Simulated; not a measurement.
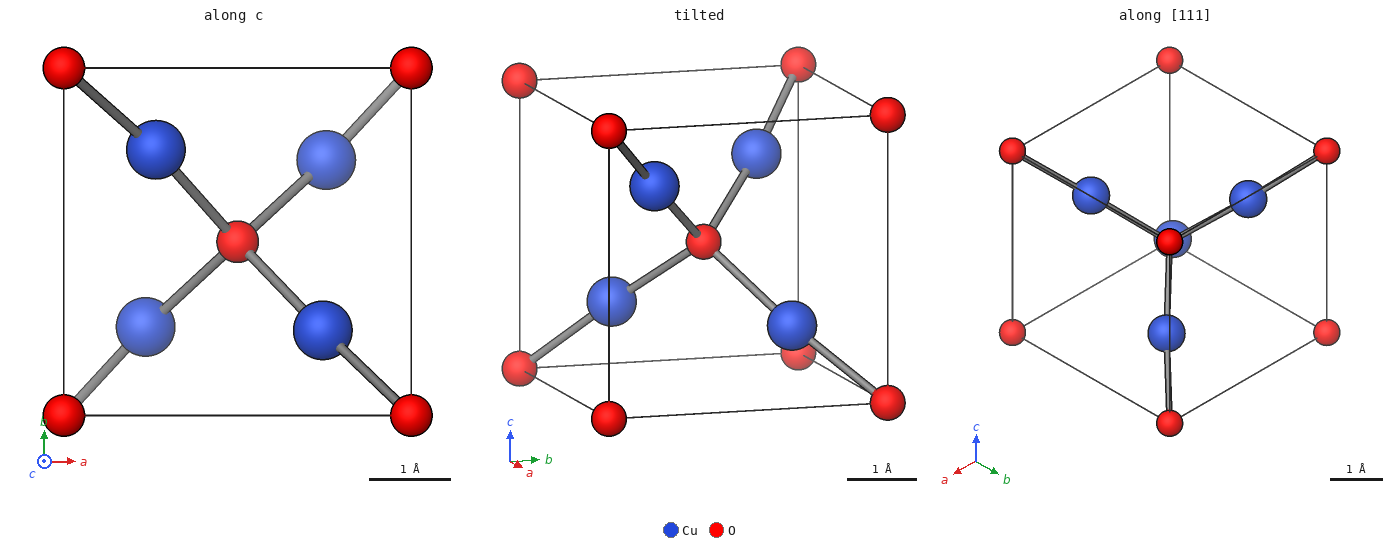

Drawn in the ball-and-stick manner and seen along the c axis, slightly off an axis and along [111]. The lines enclose the unit cell; boundary atoms appear with their images.

The cell is given by a = 4.30 Å, b = 4.30 Å, c = 4.30 Å, α = 90.00°, β = 90.00°, γ = 90.00°.

> Formula?

Cu$_{2}$O. The cell holds 4 Cu, 2 O, counting shared atoms by their share.

> Describe the environment of the O atoms.

Four Cu in a tetrahedral arrangement at about 1.9 Å.

> What lies around Cu?

Two O in a nearly linear arrangement at about 1.9 Å.

> Does the bonding give isolated units, chains, sheets or a framework?

The bonds build a three-dimensional framework.

> What is the undistorted parent?

Strictly the space group is C2 (No. 5, within 0.01 Å). It is a distorted form of a primitive cubic structure, space group Pn-3m (No. 224) within 0.25 Å: cuprite (Cu₂O) type.

Starting structure: a structure as deposited in the Crystallography Open Database. The cell was then strained or its atoms displaced on purpose. It went into a calculation with the program.

Cost: the PBE single point behind this (6 atoms in its input) took 85 s of wall time on 2 threads of Intel Xeon at 2.5 GHz (Skylake/Cascade Lake), with a peak memory of 0.68 GiB. The host was shared with other jobs. The program was a development build.
